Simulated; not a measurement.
Zr2Al

Space group P6_3/mmc. The cell comes from a database of computed structures, not from a measurement.

```
CELL_PARAMETERS angstrom
4.89978 0.00000 0.00000
-2.44989 4.24333 0.00000
0.00000 0.00000 5.93566
ATOMIC_POSITIONS crystal
Zr 0.00000 0.00000 0.00000
Zr 0.00000 0.00000 0.50000
Zr 0.33333 0.66667 0.75000
Zr 0.66667 0.33333 0.25000
Al 0.33333 0.66667 0.25000
Al 0.66667 0.33333 0.75000
```

Method: DFT PBE, scalar-relativistic, plane waves, PAW.

How does the converged density differ from a superposition of free atoms?

Al–Zr (2.83 Å): Δρ is about zero at the midpoint.
Zr–Zr (2.97 Å): Δρ is about zero at the midpoint.
Over the whole cell, outside the masked cores, the largest gain, 0.04 e/Å³, lies 1.8 Å from a zirconium nucleus, and the largest loss lies at the edge of the masked core of Zr.
In all about 0.18 e an atom is rearranged against the free atoms.

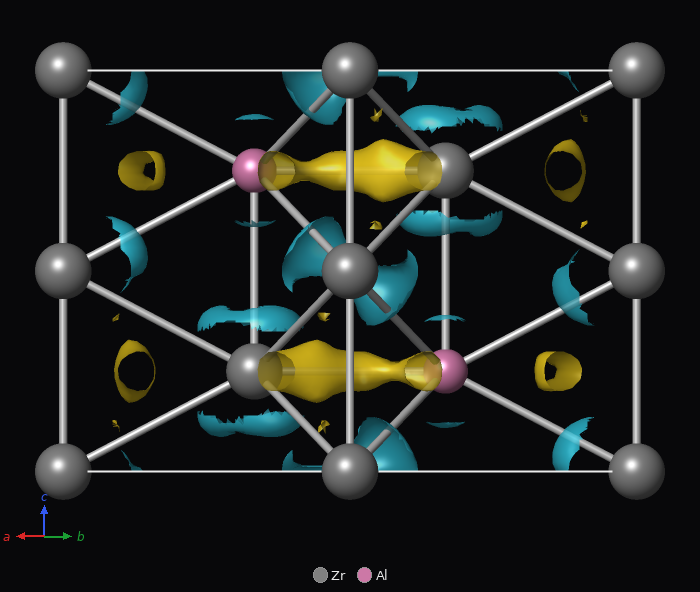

Computed deformation density: yellow surfaces at +0.03 and cyan ones at −0.03 e/Å³, in the conventional cell seen along [110] (the regions close to the nuclei are left out).

Cores are masked to 1.0 Å (Zr) and 0.8 Å (Al).

Core electrons are frozen (PAW), so the fields are smoothed inside the atomic spheres.

The run behind this (6 atoms in its input) took 27 s (wall time) on 2 threads of Arm Neoverse V1, with a peak memory of 0.47 GiB. Command: `dft run input.yaml --threads 2 --pin off --max-ram 4096MiB --backend cpu --events-out ev --progress --plain --runs-dir out`. The host was shared with other jobs. The program was a development build.
